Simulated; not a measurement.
**What a change does: single-point calculation on TaN**

System: TaN (C222₁, 4 atoms in the cell).
Method of the first run: DFT PBEsol, scalar-relativistic, plane waves, PAW, PAW set soft_1, no spin polarisation.

The structure derives from an entry of the Crystallography Open Database. Text and figures count atoms from 1; the logs count them from 0 in places.

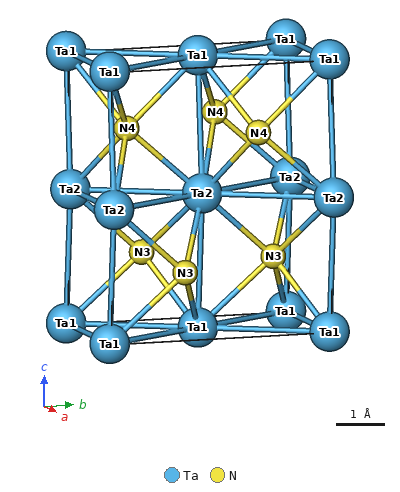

The input geometry (ball-and-stick view of the cell 2 times as large as that of the calculation, set on its symmetry axes, seen slightly off an axis; atoms are numbered from 1 in the order of the input). An atom can appear more than once, as a periodic image. Near neighbours in the periodic cell (some may lie outside the picture): Ta has 6 N at 2.12 to 2.30 Å and 8 Ta at 2.85 to 2.94 Å; N has 6 Ta at 2.12 to 2.30 Å.

Input file, the first run:
```yaml
crystal:
  lattice:
    - [2.8507545421, 0.0, 0.0]
    - [-1.425377271, 2.4688258534, 0.0]
    - [0.0, 0.0, 5.8600190937]
  atoms:
    - { symbol: Ta, position: [-0.0491488825, 0.0, 0.0] }
    - { symbol: Ta, position: [0.0491488825, 0.0, 0.5] }
    - { symbol: "N", position: [0.3333333333, 0.6666666667, 0.25] }
    - { symbol: "N", position: [0.6666666667, 0.3333333333, 0.75] }
basis:
  ecutwfc: 520.0
kpoints:
  mp_grid: { grid: [15, 15, 8] }
hamiltonian:
  xc: pbesol
  pseudopotentials: { kind: paw, paw: { folder: soft_1 } }
scf:
  occupations: { method: gaussian, width: 0.15 }
output:
  forces: true
  stress: true
  eigenvalues: true
```

Command:
```bash
dft run input.yaml --threads 2 --pin off --max-ram 4096MiB --backend cpu --events-out ev --progress --plain --runs-dir out
```

Hardware: 2 threads of Arm Neoverse N1, 98 GiB of memory available, shared host.

Output, shortened to warnings, some set-up lines, iterations and results (the first run):
```
Warning: [file] the record states the generating functional pbe (its physics header spells it `PBE`), which answers neither for hamiltonian.xc's functional nor for the pbesol family's — results may be inconsistent (PPs are generated against a specific XC)
Warning: [file] the record states the generating functional pbe (its physics header spells it `PBE`), which answers neither for hamiltonian.xc's functional nor for the pbesol family's — results may be inconsistent (PPs are generated against a specific XC)
Basis set: ecut = 520 eV, 1101 PW (Γ), exchange–correlation on 48×48×90 points (8 copies of the dense FFT grid, shifted against one another)
Symmetry: 4 space group operations
k-points: 320 of 1800 (time reversal used)
Initial density: superposition of atomic densities (chi_scale 0.1, normalization cell, long waves kept (reshape's long-wave potential 0.00 eV rms))
[...]
SCF iter   1: F=—  HF=-20376.011520 eV  |F-HF|=—  |Δ(HF+E_count)|=         —  Δρ=4.41e-2  dr2=5.10e-1  ethr=3.10e-3  ⟨swp⟩=5.0  Hψ=30401  notcnv=0
SCF iter   2: F=—  HF=-20375.967364 eV  |F-HF|=—  |Δ(HF+E_count)|=   4.42e-2  Δρ=2.67e-2  dr2=1.55e-1  ethr=1.42e-3  ⟨swp⟩=1.0  Hψ=9612  notcnv=0
SCF iter   3: F=—  HF=-20375.950699 eV  |F-HF|=—  |Δ(HF+E_count)|=   1.67e-2  Δρ=7.73e-3  dr2=2.51e-2  ethr=4.32e-4  ⟨swp⟩=1.3  Hψ=7700  notcnv=0
SCF iter   4: F=—  HF=-20375.945197 eV  |F-HF|=—  |Δ(HF+E_count)|=   5.50e-3  Δρ=1.75e-3  dr2=1.34e-3  ethr=6.99e-5  ⟨swp⟩=2.0  Hψ=10114  notcnv=0
SCF iter   5: F=—  HF=-20375.944970 eV  |F-HF|=—  |Δ(HF+E_count)|=   2.27e-4  Δρ=2.61e-4  dr2=1.95e-5  ethr=3.73e-6  ⟨swp⟩=2.1  Hψ=9855  notcnv=0
SCF iter   6: F=—  HF=-20375.944969 eV  |F-HF|=—  |Δ(HF+E_count)|=   1.02e-6  Δρ=5.53e-5  dr2=1.41e-6  ethr=5.41e-8  ⟨swp⟩=2.1  Hψ=10528  notcnv=0
SCF iter   7: F=-20375.944969 eV  HF=-20375.944969 eV  |F-HF|=1.65e-8  |Δ(HF+E_count)|=   1.99e-7  Δρ=8.03e-6  dr2=2.72e-8  ethr=2.78e-10  ⟨swp⟩=3.6  Hψ=31700  notcnv=0
SCF 1 converged in 7 iterations: F = -20375.944969 eV  dr2 = 2.72e-8
SCF converged after 7 iterations
Free energy (F): -20375.944969 eV
Harris-Foulkes:  -20375.944969 eV  (|F-HF|=1.65e-8)
Internal energy: -20375.932362 eV  (E = F + TS)
E sigma→0 (E₀):  -20375.938665 eV
Entropy (-TS):   -0.012607 eV (-3.152 meV/atom)
Fermi energy:    20.955503 eV
--- Per-component energies (eV) ---
  E_band       = -75.936435
  E_kinetic    = 1054.441762
  E_local      = -1118.121902  (includes V_loc(G=0)·N_el)
  E_nonlocal   = 53.607836
  E_hartree    = 404.086203
  E_xc         = -760.127036
  E_vxc        = -623.098552  (∫ρ·V_xc dr)
  E_paw        = -16609.677624  (= ΣΔE_a)
  E_vpaw       = -250.937573  (= ΣTr[D̂ρ^β])
  E_aug_tail   = 0.000027  (compensation charges beyond the density's cutoff)
  E_ewald      = -3400.625250
  E_core_change = 0.483623  (= ΣΔE_core)
  E_smearing   = -0.012607  (= −TS)
  E_closure    = -0.000000  (closes the sum)
  Σ components = -20375.944969   (vs F -20375.944969, Δ=0.00e0)
--- Forces (eV/Å), atoms counted from 1 ---
  atom   1  Ta     2.13950280    -0.00000000     0.00000000
  atom   2  Ta    -2.13950280     0.00000000    -0.00000000
  atom   3  N     -0.00000000    -0.12960737     0.00000000
  atom   4  N      0.00000000     0.12960737    -0.00000000
  max |Σ_I F_I| component: 5.55e-17 eV/Å
--- Stress (GPa, compression-positive) ---
       15.199012      -0.000000       0.000000
       -0.000000      13.569512      -0.000000
        0.000000      -0.000000      10.256857
  P = ⅓ Tr σ = 13.0085 GPa (130.085 kbar)
```

For the second run the input was changed thus:
```diff
-    - { symbol: Ta, position: [-0.0491488825, 0.0, 0.0] }
-    - { symbol: Ta, position: [0.0491488825, 0.0, 0.5] }
+    - { symbol: Ta, position: [0.0, 0.0, 0.0] }
+    - { symbol: Ta, position: [0.0, 0.0, 0.5] }
```

What does this change do to the results?

With the same functional and potentials, the second run lies 76.5 meV per atom lower. The pressure goes from 13.01 to 9.64 GPa. The largest force goes from 2.140 to 0.000 eV/Å. The number of SCF iterations is the same. The irreducible k-points go from 320 to 135. On the same kind of shared host the second run took about 0.24 times as long.

Output, shortened to warnings, some set-up lines, iterations and results (the second run):
```
Warning: [file] the record states the generating functional pbe (its physics header spells it `PBE`), which answers neither for hamiltonian.xc's functional nor for the pbesol family's — results may be inconsistent (PPs are generated against a specific XC)
Warning: [file] the record states the generating functional pbe (its physics header spells it `PBE`), which answers neither for hamiltonian.xc's functional nor for the pbesol family's — results may be inconsistent (PPs are generated against a specific XC)
Basis set: ecut = 520 eV, 1101 PW (Γ), exchange–correlation on 48×48×90 points (8 copies of the dense FFT grid, shifted against one another)
Symmetry: 24 space group operations
k-points: 135 of 1800
Initial density: superposition of atomic densities (chi_scale 0.1, normalization cell, long waves kept (reshape's long-wave potential 0.00 eV rms))
[...]
SCF iter   1: F=—  HF=-20376.296002 eV  |F-HF|=—  |Δ(HF+E_count)|=         —  Δρ=4.18e-2  dr2=4.44e-1  ethr=3.10e-3  ⟨swp⟩=5.0  Hψ=12617  notcnv=0
SCF iter   2: F=—  HF=-20376.267973 eV  |F-HF|=—  |Δ(HF+E_count)|=   2.80e-2  Δρ=2.57e-2  dr2=1.43e-1  ethr=1.23e-3  ⟨swp⟩=1.0  Hψ=4051  notcnv=0
SCF iter   3: F=—  HF=-20376.256143 eV  |F-HF|=—  |Δ(HF+E_count)|=   1.18e-2  Δρ=7.18e-3  dr2=2.24e-2  ethr=3.96e-4  ⟨swp⟩=1.5  Hψ=3384  notcnv=0
SCF iter   4: F=—  HF=-20376.251305 eV  |F-HF|=—  |Δ(HF+E_count)|=   4.84e-3  Δρ=1.65e-3  dr2=1.24e-3  ethr=6.22e-5  ⟨swp⟩=2.0  Hψ=4264  notcnv=0
SCF iter   5: F=—  HF=-20376.251099 eV  |F-HF|=—  |Δ(HF+E_count)|=   2.07e-4  Δρ=2.40e-4  dr2=1.80e-5  ethr=3.45e-6  ⟨swp⟩=2.0  Hψ=4191  notcnv=0
SCF iter   6: F=—  HF=-20376.251100 eV  |F-HF|=—  |Δ(HF+E_count)|=   1.20e-6  Δρ=4.64e-5  dr2=9.63e-7  ethr=5.00e-8  ⟨swp⟩=2.1  Hψ=4340  notcnv=0
SCF iter   7: F=-20376.251100 eV  HF=-20376.251100 eV  |F-HF|=1.42e-8  |Δ(HF+E_count)|=   1.09e-7  Δρ=7.39e-6  dr2=2.34e-8  ethr=2.78e-10  ⟨swp⟩=6.4  Hψ=13360  notcnv=0
SCF 1 converged in 7 iterations: F = -20376.251100 eV  dr2 = 2.34e-8
SCF converged after 7 iterations
Free energy (F): -20376.251100 eV
Harris-Foulkes:  -20376.251100 eV  (|F-HF|=1.42e-8)
Internal energy: -20376.240908 eV  (E = F + TS)
E sigma→0 (E₀):  -20376.246004 eV
Entropy (-TS):   -0.010192 eV (-2.548 meV/atom)
Fermi energy:    20.939823 eV
--- Per-component energies (eV) ---
  E_band       = -76.361428
  E_kinetic    = 1053.316876
  E_local      = -1113.753775  (includes V_loc(G=0)·N_el)
  E_nonlocal   = 53.393320
  E_hartree    = 402.168406
  E_xc         = -759.918896
  E_vxc        = -622.841618  (∫ρ·V_xc dr)
  E_paw        = -16609.554058  (= ΣΔE_a)
  E_vpaw       = -250.812699  (= ΣTr[D̂ρ^β])
  E_aug_tail   = 0.000040  (compensation charges beyond the density's cutoff)
  E_ewald      = -3402.376444
  E_core_change = 0.483623  (= ΣΔE_core)
  E_smearing   = -0.010192  (= −TS)
  E_closure    = 0.000000  (closes the sum)
  Σ components = -20376.251100   (vs F -20376.251100, Δ=0.00e0)
--- Forces (eV/Å), atoms counted from 1 ---
  atom   1  Ta    -0.00000000    -0.00000000    -0.00000000
  atom   2  Ta    -0.00000000    -0.00000000     0.00000000
  atom   3  N     -0.00000000     0.00000000     0.00000000
  atom   4  N      0.00000000    -0.00000000    -0.00000000
  max |Σ_I F_I| component: 3.70e-17 eV/Å
--- Stress (GPa, compression-positive) ---
       12.277770       0.000000      -0.000000
        0.000000      12.277770      -0.000000
       -0.000000      -0.000000       4.363175
  P = ⅓ Tr σ = 9.6396 GPa (96.396 kbar)
```

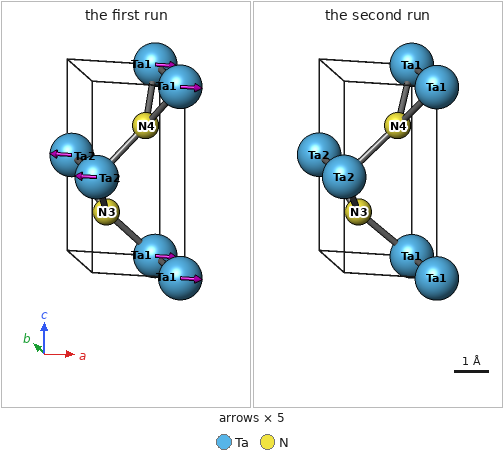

The two input geometries at one scale (ball-and-stick view of the cell of the calculation, seen slightly off an axis). The pink arrows on the first give the shifts of the atoms relative to the cell, magnified 5 times. The largest moves, 0.14 Å, are those of Ta1 and Ta2. N stays in place. The cell doesn't change. Among the contacts that change: Ta1–N3 2.297 → 2.203 Å, Ta1–Ta2 2.943 → 2.930 Å.

The two runs side by side:

```tsv
quantity	the first run	the second run
outcome	converged	converged
free energy per atom (eV)	−5093.9862	−5094.0628
energy per atom, smearing taken to zero (eV)	−5093.9847	−5094.0615
gap on the mesh (eV)	0.00	0.00
pressure (GPa)	13.01	9.64
largest force (eV/Å)	2.140	0.000
SCF iterations	7	7
irreducible k-points	320	135
plane waves at Γ	1101	1101
wall time (shared host)	30 s	7.1 s
```

For both runs: Warnings: the PAW datasets were made with another functional. Spin–orbit coupling is left out, which matters for Ta. For the first run: The cell is under a pressure of 13.0 GPa at this level, so it is not at its volume of zero pressure.
